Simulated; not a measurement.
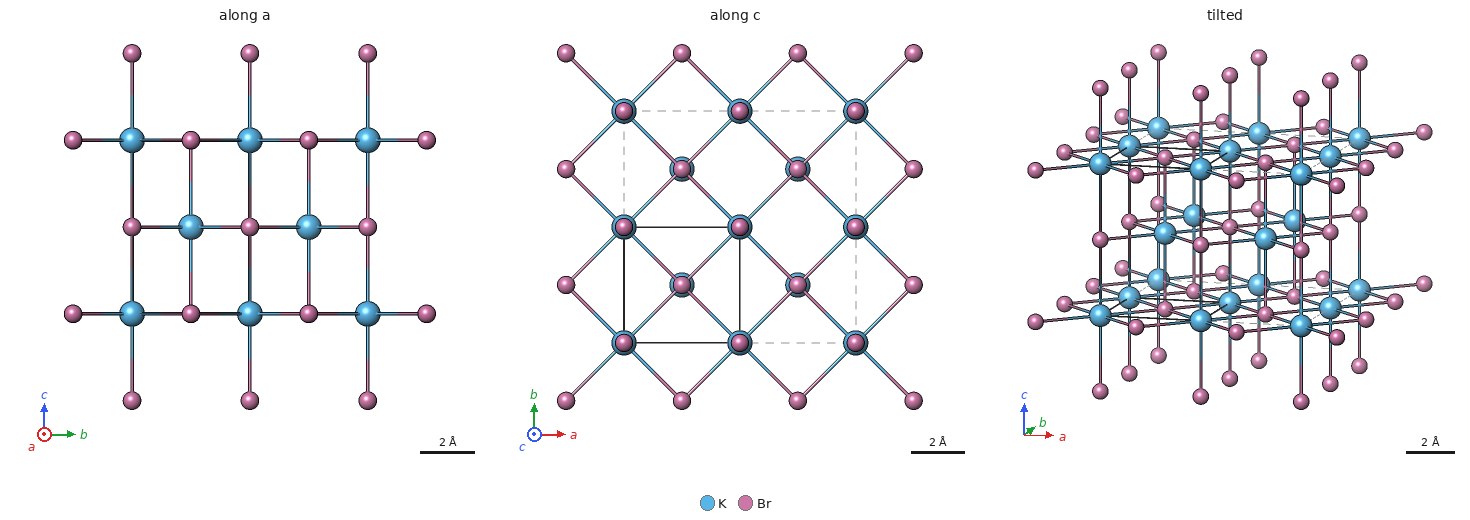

The image is a ball-and-stick drawing of a crystal, viewed along the a axis, along the c axis and slightly off an axis. Shown are 2×2×1 repeats of the conventional unit cell, one of them outlined in solid lines. Some neighbours outside the box are added. Cell: a = 4.446 Å, b = 4.446 Å, c = 6.550 Å, α = 90.00°, β = 90.00°, γ = 90.00°.

Chemical formula KBr. The lattice is body-centred tetragonal and the space group I4/mmm (No. 139). Cell content 2 K, 2 Br; Z = 2. Each K atom is coordinated by six Br in an octahedral arrangement at about 3.1 to 3.3 Å. Br bonds to six K in an octahedral arrangement at about 3.1 to 3.3 Å. The bonds build a three-dimensional framework.

It goes back to a structure as deposited in the Crystallography Open Database. The cell was then strained or its atoms displaced on purpose. It was run through an electronic-structure code as a DFT input.

Run time: the PBEsol single point behind this (2 atoms in its input) took 1.7 s of wall time on one thread (processor not recorded). The program was a development build.
